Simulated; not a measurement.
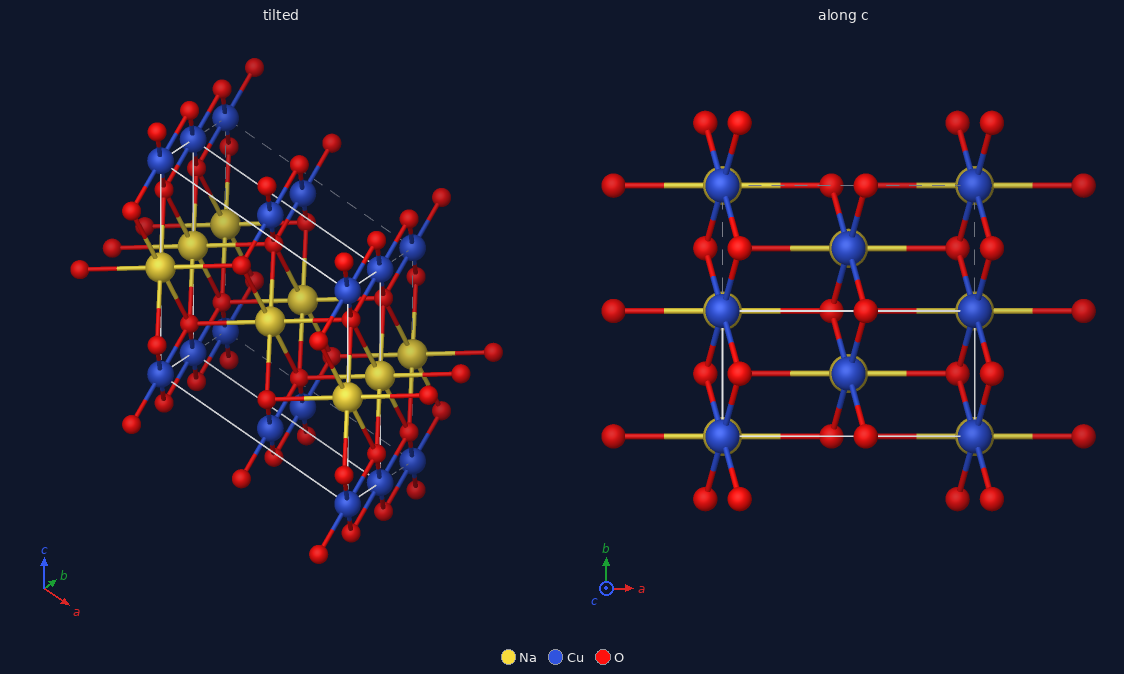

View slightly off an axis and along the c axis, drawn as a ball-and-stick model. The conventional unit cell (solid box) is repeated to 1×2×1 cells. A few atoms beyond the faces are included.

NaCuO$_{2}$, space group C2/m (No. 12), a = 6.39 Å, b = 2.73 Å, c = 6.08 Å, α = 90.00°, β = 120.77°, γ = 90.00°.

Calculation details: DFT, r2SCANh, plane waves, PAW; a 500 eV plane-wave basis, k-points about 0.32 Å⁻¹ apart, no spin polarisation.

### Is it conducting or gapped at this level?

A semiconductor at this level, with a gap of 1.93 eV, indirect; the smallest direct gap is 2.34 eV.

### Give the pressure and its sign.

The computed pressure is -1.7 GPa (stretched: it would shrink). The stress isn't hydrostatic: its largest component is 2.8 GPa in size.

Starting structure: a structure listed in the Materials Project. Earlier steps of the study may have refined or changed the cell and positions. It was run through an electronic-structure code as a DFT input.

The r2SCANh single point behind this (4 atoms in its input) needed 6.6 min (wall time) on 2 threads of Arm Neoverse N1, with a peak memory of 1.8 GiB. The host was shared with other jobs. The program was a development build.
